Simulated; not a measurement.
A series of calculations on Ta5As4 and related structures

Part 1: Relaxation

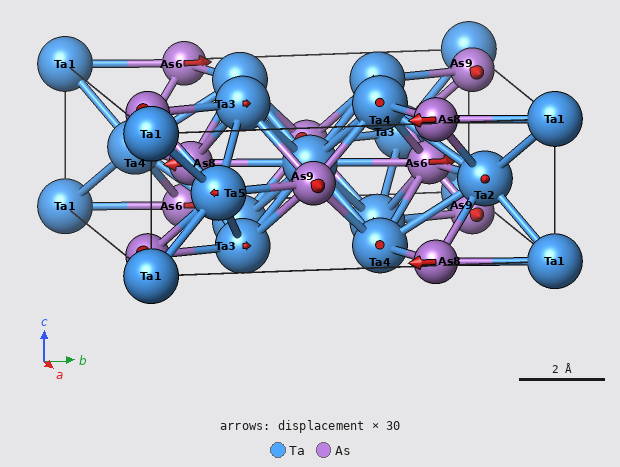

A relaxation of a crystal of Ta5As4 (set up in I4/m). The starting structure is drawn; red arrows show the displacements (the part carried along by the change of the cell is left out), 30 times their true length.

Style: ball-and-stick. Shown: the conventional cell (2 times the calculation's cell), slightly off an axis. Lengths and directions refer to the drawn axes.

Theory: DFT PBEsol, scalar-relativistic, plane waves, PAW.

Input file:
```yaml
crystal:
  lattice:
    - [-4.89875, 4.89875, 1.7148]
    - [4.89875, -4.89875, 1.7148]
    - [4.89875, 4.89875, -1.7148]
  atoms:
    - { symbol: Ta, position: [0.0, 0.0, 0.0] }
    - { symbol: Ta, position: [0.6318, 0.305, 0.9368] }
    - { symbol: Ta, position: [0.695, 0.6318, 0.3268] }
    - { symbol: Ta, position: [0.3682, 0.695, 0.0632] }
    - { symbol: Ta, position: [0.305, 0.3682, 0.6732] }
    - { symbol: As, position: [0.716, 0.0518, 0.7678] }
    - { symbol: As, position: [0.9482, 0.716, 0.6642] }
    - { symbol: As, position: [0.284, 0.9482, 0.2322] }
    - { symbol: As, position: [0.0518, 0.284, 0.3358] }
basis:
  ecutwfc: 420
kpoints:
  mp_grid: { grid: [12, 12, 12] }
hamiltonian:
  xc: pbesol
scf:
  occupations: { method: gaussian, width: 0.1 }
output:
  forces: true
  stress: true
  eigenvalues: true
relax:
  adjacent_minimum: "off"
  f_tol: 0.005
  max_steps: 80
  cell: { stress_tol: 0.05 }
```

Command:
```bash
dft run input.yaml --threads 1 --pin off --max-ram 2560MiB --backend cpu --events-out ev --progress --plain --runs-dir out
```

### Atoms of which element are displaced furthest, and by how much?

Arsenic: up to 0.023 Å, against 0.007 Å for tantalum.

### What happened in the run?

Over 4 accepted moves (6 points after the start) the energy falls by 2.2 meV per atom. The largest force component goes from 0.16 to 0.0006 eV/Å. Pressure: −1.53 GPa at the start and 0.00 GPa at the end. The line search rejected the trial step at point 1 of the run, counted from 0. At 1 point the geometry stayed and the basis and grid were re-selected for the new cell (energy shift of 0.1 meV per atom at most each time). The largest moves relative to the cell, 0.023 Å, are those of As6, As7, As8 and As9. As8 goes along −b. By element the largest moves are As 0.023 Å, Ta 0.007 Å. The volume changes by −1.4 %, with a = b 9.797 → 9.785 Å (−0.1 %), c 3.430 → 3.391 Å (−1.1 %). Near-neighbour distances that change, for instance: Ta1–Ta1 3.430 → 3.391 Å, Ta1–As6 2.828 → 2.847 Å, Ta1–Ta2 2.874 → 2.856 Å, Ta2–Ta3 3.261 → 3.250 Å. The space group stays I4/m (No. 87). Cost: 25 min on 1 thread of Arm Neoverse V1, on a shared host, peak memory 1.9 GiB.

Part 2: Relaxation

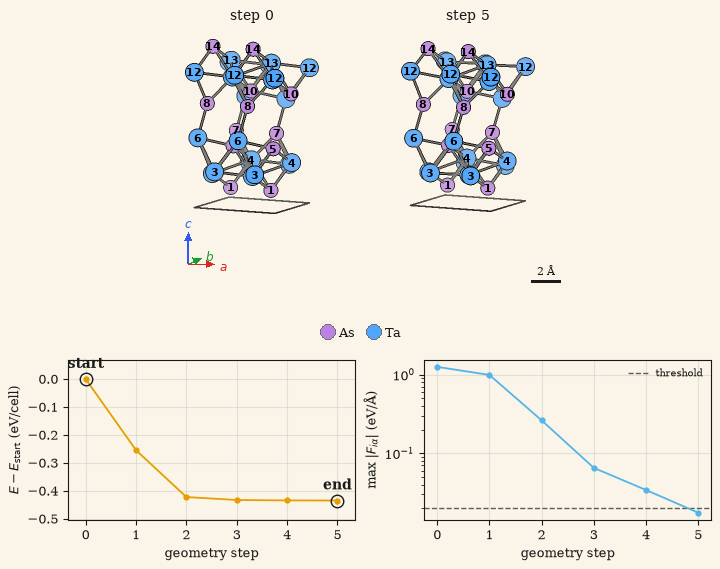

First and last geometry of a relaxation of a slab of composition Ta$_{4}$As$_{3}$ (cut from the I4/m phase), with the history of the run. A ball-and-stick model of the 2 × 1 repeat of the cell, outlined in the plane, without the vacuum, seen slightly off an axis.

Case: (1 1 0) slab, atoms relaxed. The slab is the (1 1 0) face of Ta5As4.

Computed with an electronic-structure code, DFT PBEsol, scalar-relativistic, plane waves, PAW. Settings: plane-wave cutoff 420 eV; k-point mesh 11 × 5 × 1; occupations gaussian; smearing width 0.1 eV; no spin polarisation; dipole correction; atoms relaxed in a fixed cell; force threshold 0.02 eV/Å; at most 60 steps.

### What do the curves and the structures tell?

It converged. The largest moves relative to the structure's centre, 0.19 Å, are those of As atoms. By element the largest moves are As 0.19 Å, Ta 0.13 Å. The cell stays as it was. Near-neighbour distances that change, for instance: As–Ta 2.847 → 2.622 Å, As–Ta 2.847 → 2.969 Å, Ta–Ta 3.067 → 2.983 Å, Ta–Ta 2.856 → 2.931 Å. Among the angles between lasting bonds that change: Ta–As–Ta 62.3° → 67.7°, Ta–As–Ta 118.1° → 122.1°, Ta–As–Ta 71.0° → 68.8°. Over 5 geometry steps the energy falls by 0.435 eV per cell of the calculation. Largest force component: 1.3 eV/Å at the start, 0.018 eV/Å at the end. The run took 33 min on 1 thread of Arm Neoverse V1, on a shared host, peak memory 1.7 GiB.

Part 3: A change

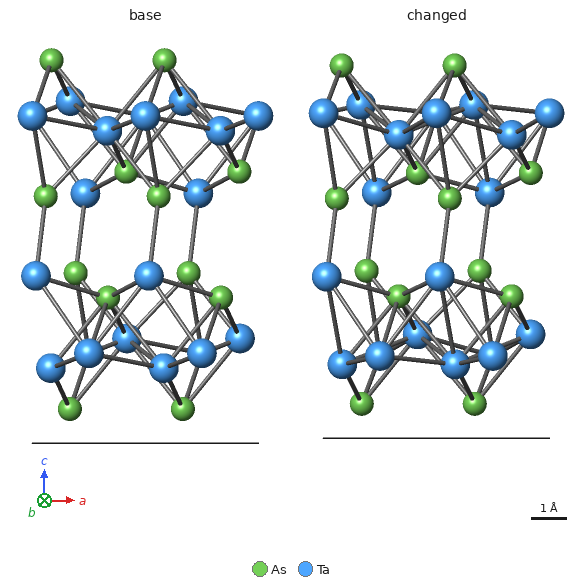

Left: a (1 1 0) slab of Ta₅As₄ as cut from the relaxed bulk. Right: the same structure after one change, at the same scale. A ball-and-stick model of the 2 × 1 repeat of the cell, outlined in the plane, without the vacuum, seen along the b axis.

Method: DFT PBEsol, scalar-relativistic, plane waves, PAW. Set-up: plane-wave cutoff 420 eV; occupations gaussian; smearing width 0.1 eV; no spin polarisation. The k-mesh is chosen for each cell (11×5×5, 11×5×1).

The atoms of the slab are relaxed at the bulk's in-plane cell.

And its effect?

Answer. The slab isn't stoichiometric; relaxing it gains 0.151 J/m². The top spacing, between the As and Ta planes, goes from 1.19 to 1.15 Å (−3.6 %), the bottom one (As to Ta) from 1.19 to 1.15 Å (−3.6 %). The cell stays as it was. The largest moves relative to the structure's centre, 0.19 Å, are those of As atoms. Largest moves by element: As 0.19 Å, Ta 0.13 Å. Near-neighbour distances before and after: As–Ta 2.847 → 2.622 to 2.969 Å, Ta–Ta 3.067 → 2.983 to 3.091 Å, Ta–Ta 2.856 → 2.881 to 2.932 Å, Ta–Ta 3.250 → 3.190 Å.
